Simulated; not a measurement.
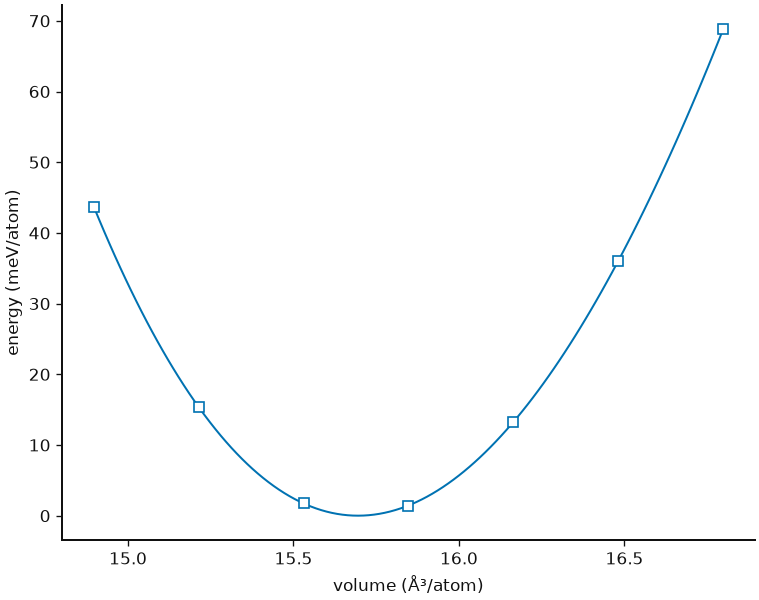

The plot gives the computed energy against volume.

Calculation: plane-wave DFT, no spin polarisation; energies at scaled volumes of the given cell, shape and fractions fixed, counted from the fit's minimum, third-order Birch-Murnaghan fit. Level: PBEsol.

For which of these solids was it computed?
A. Na, P6_3/mmc (No. 194)
B. W, Im-3m (No. 229)
C. PtSe₂, P-3m1 (No. 164)

B, W: energy from 1.44 meV/atom to 68.81 meV/atom, V0 15.7 Å³/atom, B0 317 GPa. The others give: PtSe₂, energy from 0.11 meV/atom to 53.44 meV/atom, V0 20.59 Å³/atom, B0 127 GPa; Na, energy from 0.01 meV/atom to 7.84 meV/atom, V0 36.4 Å³/atom, B0 7.8 GPa.

For Na, limits of the calculation: the atomic fractions, and in a volume scan the shape, are frozen while scaling, which makes layered, chain and framework solids too stiff.

For PtSe₂, limits of the calculation: spin-orbit coupling left out, heavy elements; the atomic fractions, and in a volume scan the shape, are frozen while scaling, which makes layered, chain and framework solids too stiff.

Cost: 3 timed runs behind this (PBEsol equation of state) needed 13 to 44 s of wall time each, on one thread of Intel Xeon at 2.3 GHz. The hosts were shared with other jobs. The program was a development build.
